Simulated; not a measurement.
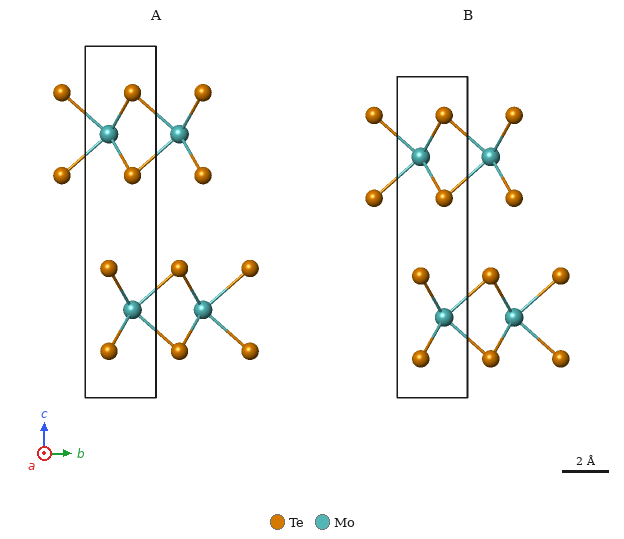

Two geometries of solid Te2Mo (built on the Te2Mo-type type), drawn at one scale. One is the start of a relaxation, the other its converged end. A ball-and-stick model of the cell of the calculation, repeated 1 × 2 × 1 with one cell outlined, seen along the a axis.

Method: DFT PBE, scalar-relativistic, plane waves, PAW. (plane-wave cutoff 420 eV; k-point mesh 10 × 10 × 2; occupations gaussian; smearing width 0.05 eV; collinear spin; cell and atoms relaxed; force threshold 0.01 eV/Å; at most 60 steps)

**Which geometry has the lower energy?**

Structure A is the relaxed one. After 7 accepted moves (10 points after the start) the energy has fallen by 11.0 meV per atom. The largest force component goes from 0.038 to 0.00013 eV/Å. Pressure: 1.89 GPa at the start and 0.00 GPa at the end. The line search rejected the trial step at point 1 of the run, counted from 0. The SCF was repeated twice at an unchanged geometry on a basis and grid sized afresh for the cell, which shifted the energy by 0.5 meV per atom at most. The largest moves relative to the cell, 0.17 Å, are those of Te atoms. Mo stays in place. The drawn cell changes as follows: a = b 3.530 → 3.557 Å (+0.8 %), c 14.020 → 15.340 Å (+9.4 %); the volume changes by +11.1 %. Near-neighbour distances that change, for instance: Mo–Te 2.725 → 2.736 Å. The space group stays P6_3/mmc (No. 194). The program noted that the starting moments weren't kept. Cost: 89 s on 4 threads of Arm Neoverse V2, on a shared host, peak memory 0.8 GiB.

Limits of the set-up: without a dispersion correction the spacing of layers or molecules that only dispersion holds together is unreliable.
